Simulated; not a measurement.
Structure data:

```cif
data_structure
_symmetry_space_group_name_H-M 'P 21/c'
_symmetry_Int_Tables_number 14
_cell_length_a 9.8500
_cell_length_b 4.4584
_cell_length_c 8.8856
_cell_angle_alpha 90.000
_cell_angle_beta 90.931
_cell_angle_gamma 90.000
_cell_volume 390.16
loop_
_atom_site_label
_atom_site_type_symbol
_atom_site_symmetry_multiplicity
_atom_site_Wyckoff_symbol
_atom_site_fract_x
_atom_site_fract_y
_atom_site_fract_z
_atom_site_occupancy
La1 La 4 e 0.75635 0.74484 0.87134 1
Ge1 Ge 4 e 0.00016 0.75779 0.12532 1
Ge2 Ge 4 e 0.62142 0.19430 0.60911 1
Pt1 Pt 4 e 0.49963 0.68169 0.64051 1
Pt2 Pt 4 e 0.87523 0.25636 0.12272 1
```

**What does this file describe?**

Composition: LaGe₂Pt₂. The structure has P2_1/c (No. 14) symmetry and a primitive monoclinic lattice. The cell has 20 atoms, namely 4 La, 8 Ge, 8 Pt.

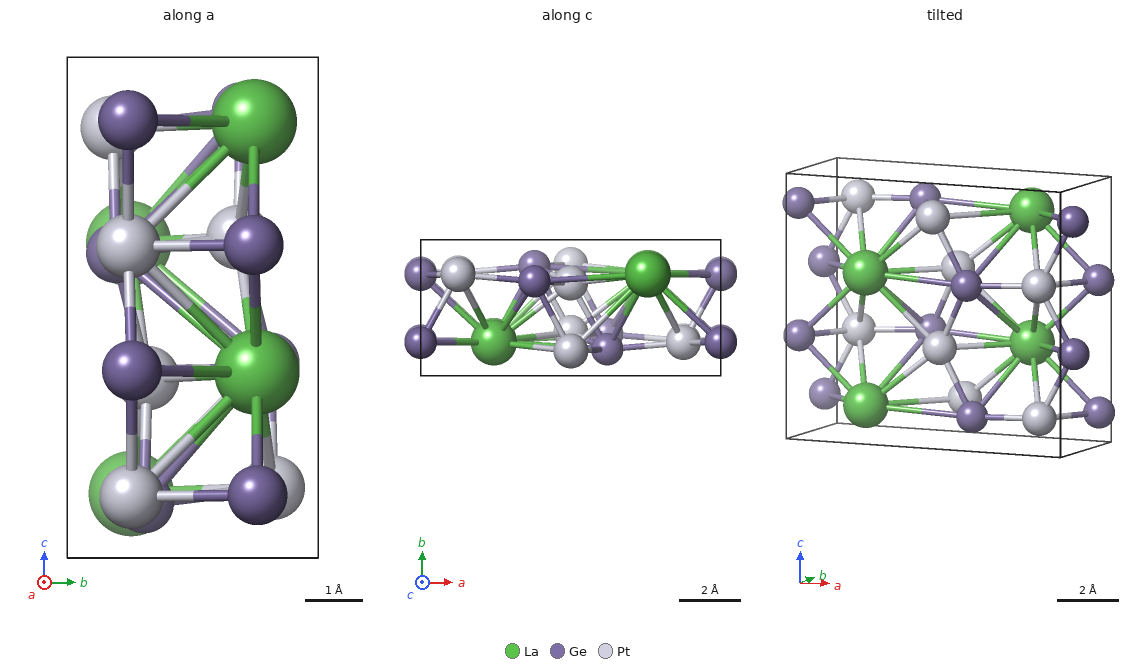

The crystal in a ball-and-stick representation, seen along the a axis, along the c axis and slightly off an axis. The wireframe shows the conventional unit cell.

The model was built from a structure listed in the Materials Project. The atoms were relaxed in a fixed cell with the program, DFT, PBE, plane-wave PAW, scalar-relativistic.

Run time: a run of the calculation behind this (20 atoms in its input) needed 2 min (wall time) on 4 threads of Intel Xeon 6975P-C (Granite Rapids), with a peak memory of 3.7 GiB. Command: `dft run input.yaml --threads 4 --pin off --max-ram 10240MiB --backend cpu --events-out ev --progress --plain --runs-dir out`. The host was shared with other jobs. The program was a development build.
